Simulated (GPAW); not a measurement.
# CoO (P3m1) in GPAW: further runs

The runs below take CoO through band structure, with PBEsol, LDA.

All numbers are computed with GPAW 26.7.0; they aren't measurements. Logs are shortened: lines on timing, memory, paths and dates and some standing lists are left out, and cuts for length are marked. The log counts tension as positive stress, the text compression.

### Step 1. Starting point

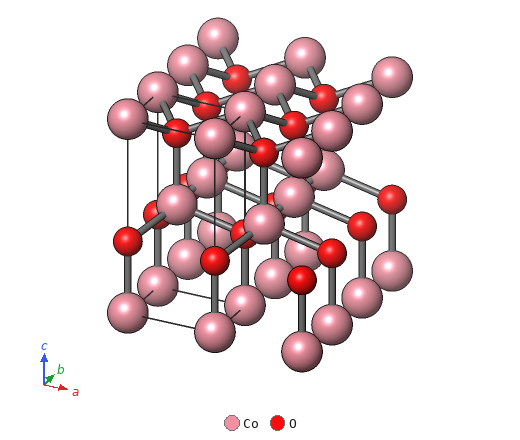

The structure, seen slightly off an axis (cobalt pink, oxygen red).

Measurements of this composition are mostly on another form, of space group No. 225.

### Step 2. Band structure, PBEsol, collinear spin, ferromagnetic start

run.py

```python
from ase import Atoms
from ase.dft.bandgap import bandgap
from ase.io import write
from ase.units import GPa
from gpaw import GPAW, PW, setup_paths

setup_paths.insert(0, '.')

atoms = Atoms(['Co', 'Co', 'O', 'O'],
              cell=[[3.1976457435, 0.0, 0.0],
                    [-1.5988228718, 2.7692424462, 0.0],
                    [0.0, 0.0, 5.22870971]],
              scaled_positions=[[0.3333333333, 0.6666666667, 0.50336241],
                                [0.0, 0.0, 0.00347414],
                                [0.3333333333, 0.6666666667, 0.8715556],
                                [0.0, 0.0, 0.37160885]],
              pbc=True)
atoms.set_initial_magnetic_moments([2.0, 2.0, 0.0, 0.0])

calc = GPAW(mode=PW(800),
            xc='PBEsol',
            kpts={'size': (6, 6, 4), 'gamma': True},
            occupations={'name': 'fermi-dirac', 'width': 0.05},
            nbands=30,
            convergence={'density': 1e-05, 'energy': 1e-05},
            maxiter=150,
            txt='gpaw.txt')
atoms.calc = calc
energy = atoms.get_potential_energy()
forces = atoms.get_forces()
stress = atoms.get_stress()
calc.write('gs.gpw')
write('result.traj', atoms)
print(f'Energy: {energy:.6f} eV')
print('Forces (eV/A):')
print(forces.round(4))
print('Stress (GPa):', (stress / GPa).round(3))
print('Moments:', calc.get_magnetic_moments().round(3))
print('Fermi level:', round(calc.get_fermi_level(), 4), 'eV')
print(f'Gap: {bandgap(calc)[0]:.4f} eV, direct: {bandgap(calc, direct=True)[0]:.4f} eV')

path = atoms.cell.bandpath('GMKGALHA,LM,KH', npoints=60, eps=1e-4)
bs_calc = calc.fixed_density(kpts=path, symmetry='off', nbands=44,
                             convergence={'bands': 'CBM+6.0', 'eigenstates': 1e-6}, txt='bands.txt')
bs = bs_calc.band_structure()
bs.write('bs.json')
print(f'Gap on the path: {bandgap(bs_calc)[0]:.4f} eV')
```

Potentials or basis: PAW data sets generated in the run's folder for this functional, pw.

On the command line:

```
> gpaw-setup -f PBEsol Co O
> OMP_NUM_THREADS=1 python run.py
```

gpaw.txt:

```text
__  _  _
 | _ |_)|_||  |
 |__||  | ||/\| - 26.7.0

Input parameters:
  mode=PW(ecut=800.0),
  convergence={'density': 1e-05, 'energy': 1e-05},
  kpts=MonkhorstPack(size=(6, 6, 4), gamma=True),
  maxiter=150,
  nbands=30,
  occupations=Occupations(name='fermi-dirac', width=0.05),
  xc=XC(name='PBEsol')

Diagonalizing LCAO Hamiltonian
Converting LCAO to pw mode

         O

         Co

       O

       Co

Atoms  # Å, Bohr magnetons
|   | symbol |         x |        y |        z |    initial magnetic moments |
|---|--------|-----------|----------|----------|-----------------------------|
| 0 |     Co | -0.000000 | 1.846162 | 2.631936 | ( 0.0000,  0.0000,  2.0000) |
| 1 |     Co |  0.000000 | 0.000000 | 0.018165 | ( 0.0000,  0.0000,  2.0000) |
| 2 |      O | -0.000000 | 1.846162 | 4.557111 | ( 0.0000,  0.0000,  0.0000) |
| 3 |      O |  0.000000 | 0.000000 | 1.943035 | ( 0.0000,  0.0000,  0.0000) |

Unit cell  # Å
| periodic |         x |        y |        z |  lengths |     angles |
|----------|-----------|----------|----------|----------|------------|
|      yes |  3.197646 | 0.000000 | 0.000000 | 3.197646 |  90.000000 |
|      yes | -1.598823 | 2.769242 | 0.000000 | 3.197646 |  90.000000 |
|      yes |  0.000000 | 0.000000 | 5.228710 | 5.228710 | 120.000000 |

Number of symmetries: 6
Symmetry operations  # r_c * U_cc + t_c -> r_c
|   | kind |            matrix            |
|---|------|------------------------------|
| 0 |  σ   |  1, 1, 0,  0,-1, 0,  0, 0, 1 |
| 1 |  E   |  1, 0, 0,  0, 1, 0,  0, 0, 1 |
| 2 |  C3  |  0, 1, 0, -1,-1, 0,  0, 0, 1 |
| 3 |  σ   |  0,-1, 0, -1, 0, 0,  0, 0, 1 |
| 4 |  σ   | -1, 0, 0,  1, 1, 0,  0, 0, 1 |
| 5 |  C3  | -1,-1, 0,  1, 0, 0,  0, 0, 1 |

BZ-sampling:
  Number of BZ points: 144
  Number of IBZ points: 24

  Monkhorst-Pack size: [6, 6, 4]
  Monkhorst-Pack shift: [0.08333333333333333, 0.08333333333333333, 0.125]

K-points  # in reciprocal-cell coordinates
|     |                                coordinates |     weight |
|-----|--------------------------------------------|------------|
|   0 | (  0.00000000,   0.00000000,   0.00000000) | 0.00694444 |
|   1 | (  0.00000000,   0.00000000,   0.25000000) | 0.01388889 |
|   2 | (  0.00000000,   0.00000000,   0.50000000) | 0.00694444 |
|   3 | (  0.16666667,   0.00000000,  -0.25000000) | 0.04166667 |
|   4 | (  0.16666667,   0.00000000,   0.00000000) | 0.04166667 |
|   5 | (  0.16666667,   0.00000000,   0.25000000) | 0.04166667 |
|   6 | (  0.16666667,   0.00000000,   0.50000000) | 0.04166667 |
|   7 | (  0.33333333,  -0.16666667,   0.00000000) | 0.04166667 |
|   8 | (  0.33333333,  -0.16666667,   0.25000000) | 0.08333333 |
|   9 | (  0.33333333,  -0.16666667,   0.50000000) | 0.04166667 |
| ... |                                            |            |
|  23 | (  0.50000000,   0.50000000,   0.50000000) | 0.02083333 |

Plane wave coefficients: 2424
Cutoff: 800.0 eV

Spin-components: 2 (collinear spins)
Bands:           30
Projectors:      22
Spin-degeneracy: 1
Datatype:        complex128

Parallelization:
  kpt:    1
  domain: 1
  band:   1

Density:
  Valence electrons: 30.0
  Components: 2
  Grid points: [21 21 35]
  Charge: 0.0  # |e|

Potential:
  Grid points: [21 21 35]

species:
  Co:
    name:    Cobalt
    Z:       27.0
    valence: 9
    core:    18
    charge:  0.0  # [|e|]
    compensation charges:
      type: gauss
      rc: 0.32  # [Å]
      lmax: 2
    cutoffs:
      filter: 1.87  # [Å]
      core: 2.55  # [Å]
    projectors
    | kind |    occ | energy [eV] | rcut [Å] |
    |------|--------|-------------|----------|
    |   4s |  2.000 |      -5.488 |    1.005 |
    |   4p |  0.000 |      -1.248 |    1.058 |
    |   3d |  7.000 |      -8.230 |    1.005 |
    |    s |        |      21.723 |    1.005 |
    |    p |        |      25.963 |    1.058 |
    |    d |        |      18.981 |    1.005 |

    Using partial waves for Co as LCAO basis

  O:
    name:    Oxygen
    Z:       8.0
    valence: 6
    core:    2
    charge:  0.0  # [|e|]
    compensation charges:
      type: gauss
      rc: 0.21  # [Å]
      lmax: 2
    cutoffs:
      filter: 1.17  # [Å]
      core: 0.83  # [Å]
    projectors
    | kind |    occ | energy [eV] | rcut [Å] |
    |------|--------|-------------|----------|
    |   2s |  2.000 |     -23.808 |    0.688 |
    |   2p |  4.000 |      -8.972 |    0.598 |
    |    s |        |       3.404 |    0.688 |
    |    p |        |      18.239 |    0.598 |
    |    d |        |       0.000 |    0.619 |

    Using partial waves for O as LCAO basis

Reference energy: -79805.654857  # eV

eigensolver:
  PPCG
  Converge bands: occupied
  niter=2

density mixing:
  MSR1-Mixer
  Pratt-step length: 0.05
  Maximum mixing coefficient: 0.75
  Old densities: 10
  SVD Regularization: 0.005
  Good broyden scale: 1.0
  Trust region scale: 1.0
  Backstep threshold: 4.0
  History deletion threshold: 6.0
  Fourier metric: weight=20.0, sigma=0.015

occupation numbers:
  Fermi-Dirac:
    width: 0.0500  # eV

poisson solver:
  ecut: 6400.0  # eV

xc functional:
  name: PBEsol with 2 nearest neighbor stencil

convergence criteria:
- Maximum integral of absolute [dens]ity change: 1e-05 electrons / valence electron
- Maximum [total energy] change in last 3 cyles: 1e-05 eV / valence electron
- Maximum integral of absolute [eigenst]ate change: 4e-08 eV^2 / valence electron
maximum number of iterations: 150

SCF iterations
|iter     | |      energy | eigst |  dens |  magmom |
|---------|-|-------------|-------|-------|---------|
|iter:   1| |  -32.134571 | +0.04 |       |  +4.0029|
|iter:   2| |  -31.736407 | -1.83 | -0.82 |  +4.0785|
|iter:   3| |  -30.919414 | -1.60 | -0.87 |  +4.5370|
|iter:   4| |  -31.121638 | -2.54 | -1.31 |  +4.8198|
|iter:   5| |  -31.115468 | -2.62 | -1.11 |  +4.8529|
|iter:   6| |  -31.025865 | -2.77 | -1.13 |  +5.1241|
|iter:   7| |  -31.055886 | -2.95 | -1.61 |  +5.5092|
|iter:   8| |  -31.061972 | -3.73 | -1.97 |  +5.6466|
|iter:   9| |  -31.063315 | -3.84 | -2.33 |  +5.7191|
|iter:  10| |  -31.064104 | -4.45 | -2.64 |  +5.7674|
|iter:  11| |  -31.064148 | -5.67 | -2.99 |  +5.7624|
|iter:  12| |  -31.064350c| -5.84 | -3.15 |  +5.7660|
|iter:  13| |  -31.064462 | -6.32 | -3.44 |  +5.7667|
|iter:  14| |  -31.064535c| -6.76 | -3.85 |  +5.7672|
|iter:  15| |  -31.064564c| -7.44c| -4.20 |  +5.7677|
|iter:  16| |  -31.064564c| -8.20c| -4.22 |  +5.7674|
|iter:  17| |  -31.064570c| -7.55c| -4.27 |  +5.7676|
|iter:  18| |  -31.064572c| -8.55c| -5.22c|  +5.7676|

Converged in 18 steps
Energy contributions relative to reference atoms: (reference = -79805.654857)

Energy contributions:
  Kinetic:          47.336634
  Coulomb:         -43.453145
  Zero:              0.257495
  External:          0.000000
  Xc:              -35.184697
  Entropy:          -0.041718
  Spinorbit:         0.000000
  ----------------------------
  Free energy:     -31.085431
  Extrapolated:    -31.064572

dipole moment: (-10.663704, -14.096086, -12.497852)  # |e|*Ang

Total magnetic moment: (0.000000, 0.000000, 5.767646)

Local magnetic moments
|        x |        y |        z |
|----------|----------|----------|
| 0.000000 | 0.000000 | 2.409633 |  # Co   0
| 0.000000 | 0.000000 | 2.409840 |  # Co   1
| 0.000000 | 0.000000 | 0.243715 |  # O    2
| 0.000000 | 0.000000 | 0.243585 |  # O    3

Fermi level: 6.499
Eigenvalues  # (at kpt = [0.000, 0.000, 0.000])
| band index |      eig [eV] | occ [0-1] |      eig [eV] | occ [0-1] |
|------------|---------------|-----------|---------------|-----------|
|          0 |       -13.488 |     1.000 |       -12.932 |     1.000 |
|        ... |               |           |               |           |
|          6 |         0.739 |     1.000 |         1.803 |     1.000 |
|          7 |         0.739 |     1.000 |         1.803 |     1.000 |
|          8 |         3.834 |     1.000 |         5.755 |     1.000 |
|          9 |         3.891 |     1.000 |         5.755 |     1.000 |
|         10 |         3.891 |     1.000 |         6.361 |     0.940 |
|         11 |         4.203 |     1.000 |         6.361 |     0.940 |
[... 8 lines left out ...]
|         20 |        13.384 |     0.000 |        14.193 |     0.000 |
|         21 |        19.840 |     0.000 |        20.517 |     0.000 |
|        ... |               |           |               |           |
|         29 |        25.605 |     0.000 |        26.272 |     0.000 |

No gap
No difference between direct/indirect transitions

Forces  # eV/Ang
|        x |        y |        z |
|----------|----------|----------|
|  0.00000 | -0.00000 | -0.28858 |  # Co   0
|  0.00000 |  0.00000 | -0.29378 |  # Co   1
|  0.00000 | -0.00000 |  0.29117 |  # O    2
| -0.00000 |  0.00000 |  0.29123 |  # O    3

Stress tensor  # eV/Ang^3
|         x |         y |         z |
|-----------|-----------|-----------|
|  0.047255 |  0.000000 | -0.000000 |
|  0.000000 |  0.047255 | -0.000000 |
| -0.000000 | -0.000000 |  0.023675 |

# Writing to gs.gpw (mode='')
```

It took 5.5 min on 1 thread of Intel Xeon Platinum 8375C at 2.90GHz (Ice Lake), shared host; peak memory 0.5 GiB.

What came out:

```
Free energy             : -31.0854 eV
Pressure                : -6.3 GPa
Largest force           : 0.294 eV/Å
Band gap along the path : none (metal or under the smearing width)
Net moment              : 5.77 μB per cell
Site moments            : Co +2.41; O +0.24 μB
```

Forces in eV/Å, atoms in the order of the input:
```
Co   0.000  0.000 -0.289
Co   0.000  0.000 -0.294
O    0.000  0.000  0.291
O    0.000  0.000  0.291
```

Levels at the corners of the path, in eV from the Fermi level:
Spin up:
```
point  band 14  band 15  band 16  band 17  band 18  band 19  band 20
    Γ    -0.65    -0.65    -0.12     0.18     0.23     0.23     5.21
    M    -2.06    -1.92    -1.72    -0.65    -0.54     5.46     5.84
    K    -1.95    -1.95    -1.11    -1.07    -1.07     6.91     7.05
    Γ    -0.65    -0.65    -0.12     0.18     0.23     0.23     5.21
    A    -1.36    -0.24    -0.24    -0.24    -0.24     2.49     2.49
    L    -2.07    -1.18    -1.18    -1.12    -1.12     5.23     5.23
    H    -2.02    -1.58    -1.58    -1.09    -1.09     6.96     6.97
    A    -1.36    -0.24    -0.24    -0.24    -0.24     2.49     2.49
    L    -2.07    -1.18    -1.18    -1.12    -1.12     5.23     5.23
    M    -2.06    -1.92    -1.72    -0.65    -0.54     5.46     5.84
    K    -1.95    -1.95    -1.11    -1.07    -1.07     6.91     7.05
    H    -2.02    -1.58    -1.58    -1.09    -1.09     6.96     6.97
```
Spin down:
```tsv
point	band 9	band 10	band 11	band 12	band 13	band 14	band 15	band 16
Γ	-0.74	-0.74	-0.14	-0.14	0.11	0.49	1.53	1.53
M	-0.82	-0.70	-0.21	-0.05	0.08	0.15	0.70	0.71
K	-0.80	-0.71	-0.71	-0.40	0.05	0.58	0.95	0.95
Γ	-0.74	-0.74	-0.14	-0.14	0.11	0.49	1.53	1.53
A	-0.39	-0.39	-0.39	-0.39	1.10	1.10	2.02	2.02
L	-0.27	-0.27	-0.14	-0.14	0.01	0.01	1.20	1.20
H	-0.62	-0.62	-0.14	-0.14	0.31	0.32	0.64	0.64
A	-0.39	-0.39	-0.39	-0.39	1.10	1.10	2.02	2.02
L	-0.27	-0.27	-0.14	-0.14	0.01	0.01	1.20	1.20
M	-0.82	-0.70	-0.21	-0.05	0.08	0.15	0.70	0.71
K	-0.80	-0.71	-0.71	-0.40	0.05	0.58	0.95	0.95
H	-0.62	-0.62	-0.14	-0.14	0.31	0.32	0.64	0.64
```

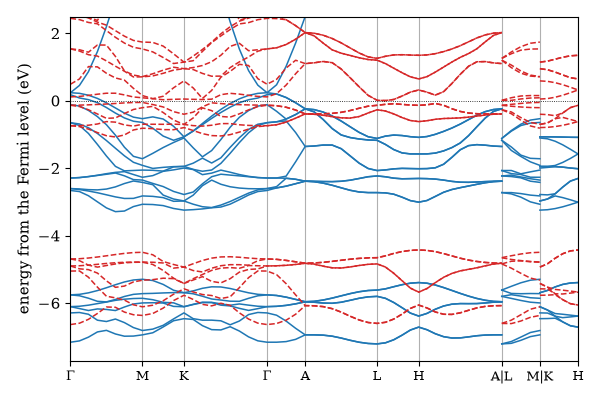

Bands along the path; spin up solid blue, spin down dashed red. Deeper bands lie below the picture.

Caveat: the k mesh is coarse (spacing up to 0.38 Å⁻¹), so the values aren't converged; semilocal functionals often make such compounds metallic where correlation or magnetic order opens a gap, which also shifts bond lengths.

### Step 3. Band structure, LDA, collinear spin, ferromagnetic start

run.py: that of step 2 with these lines changed.

```diff
@@ -4,5 +4,3 @@
 from ase.units import GPa
-from gpaw import GPAW, PW, setup_paths
-
-setup_paths.insert(0, '.')
+from gpaw import GPAW, PW
 
@@ -20,3 +18,3 @@
 calc = GPAW(mode=PW(800),
-            xc='PBEsol',
+            xc='LDA',
             kpts={'size': (6, 6, 4), 'gamma': True},
```

Potentials or basis: the program's PAW data sets (release 1.2.1) made for this functional, pw.

On the command line:

```
> OMP_NUM_THREADS=1 python run.py
```

Run time: 5.9 min. Hardware: 1 thread of Intel Xeon Platinum 8375C at 2.90GHz (Ice Lake), shared host; peak memory 0.5 GiB.

It converged, with:

```yaml
Free_energy: -32.7800 eV
Pressure: -14.4 GPa
Largest_force: 0.284 eV/Å
Band_gap_along_the_path: none (metal or under the smearing width)
Net_moment: 5.56 μB per cell
Site_moments: Co +2.33; O +0.24 μB
```

Forces on the atoms (eV/Å):
```
Co   0.000  0.000 -0.281
Co   0.000  0.000 -0.284
O    0.000  0.000  0.282
O    0.000  0.000  0.283
```

Stress tensor (GPa, compression positive):
```
-15.60   0.00   0.00
  0.00 -15.60   0.00
  0.00   0.00 -11.90
```

Levels at the corners of the path, in eV from the Fermi level:
Spin up:
```tsv
point	band 16	band 17	band 18	band 19	band 20
Γ	0.04	0.31	0.39	0.39	5.31
M	-1.65	-0.58	-0.40	5.55	5.96
K	-1.06	-1.00	-1.00	7.07	7.16
Γ	0.04	0.31	0.39	0.39	5.31
A	-0.10	-0.10	-0.10	2.61	2.61
L	-1.05	-0.99	-0.99	5.36	5.37
H	-1.55	-0.95	-0.95	7.09	7.10
A	-0.10	-0.10	-0.10	2.61	2.61
L	-1.05	-0.99	-0.99	5.36	5.37
M	-1.65	-0.58	-0.40	5.55	5.96
K	-1.06	-1.00	-1.00	7.07	7.16
H	-1.55	-0.95	-0.95	7.09	7.10
```
Spin down:
```
point  band 10  band 11  band 12  band 13  band 14  band 15
    Γ    -0.67    -0.11    -0.11    -0.10     0.57     1.39
    M    -0.81    -0.16    -0.02    -0.02     0.02     0.51
    K    -0.77    -0.77    -0.50     0.08     0.58     0.74
    Γ    -0.67    -0.11    -0.11    -0.10     0.57     1.39
    A    -0.34    -0.34    -0.34     0.94     0.95     1.85
    L    -0.38    -0.09    -0.09    -0.01    -0.01     1.00
    H    -0.75    -0.11    -0.11     0.33     0.34     0.45
    A    -0.34    -0.34    -0.34     0.94     0.95     1.85
    L    -0.38    -0.09    -0.09    -0.01    -0.01     1.00
    M    -0.81    -0.16    -0.02    -0.02     0.02     0.51
    K    -0.77    -0.77    -0.50     0.08     0.58     0.74
    H    -0.75    -0.11    -0.11     0.33     0.34     0.45
```

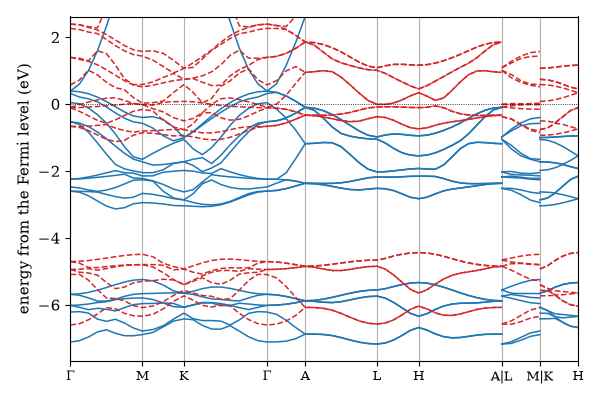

Bands along the path; spin up solid blue, spin down dashed red. Deeper bands lie below the picture.

Caveat: the k mesh is coarse (spacing up to 0.38 Å⁻¹), so the values aren't converged; semilocal functionals often make such compounds metallic where correlation or magnetic order opens a gap, which also shifts bond lengths.

### Step 4. The reference run

An earlier run on the cell as given: functional PBEsol; potentials or basis PAW data sets generated in the run's folder for this functional; cutoff 800 eV; basis pw; k mesh 10 × 10 × 5; occupations fermi-dirac, width 0.05 eV; collinear spin, ferromagnetic start; starting moments [2.0, 2.0, 0.0, 0.0] μB.

- Pressure: -6.2 GPa
- Largest force: 0.277 eV/Å
- Band gap on the k mesh: none (metal or under the smearing width)
- Net moment: 5.80 μB per cell
- Site moments: Co +2.42; O +0.25 μB

### Step 5. The runs side by side

| task | level | potentials or basis | k mesh | band path | band points | mesh quality | pressure (GPa) | moment (μB) | largest force (eV/Å) |
| --- | --- | --- | --- | --- | --- | --- | --- | --- | --- |
| band structure | PBEsol | PAW data sets generated in the run's folder for this functional, pw | 6 × 6 × 4 | GMKGALHA,LM,KH | 60 | coarse | -6.3 | 5.77 | 0.29 |
| band structure | LDA | the program's PAW data sets (release 1.2.1) made for this functional, pw | 6 × 6 × 4 | GMKGALHA,LM,KH | 60 | coarse | -14.4 | 5.56 | 0.28 |
| single point | PBEsol | PAW data sets generated in the run's folder for this functional, pw | 10 × 10 × 5 | - | - | not flagged | -6.2 | 5.80 | 0.28 |

Alike in all rows: spin collinear, ferromagnetic start; cell as given; cutoff (eV) 800; smearing fermi-dirac 0.05 eV.

Caveats: some runs use coarse meshes; semilocal functionals often make such compounds metallic where correlation or magnetic order opens a gap, which also shifts bond lengths.

Absolute energies hang on the potentials; compare differences alone.
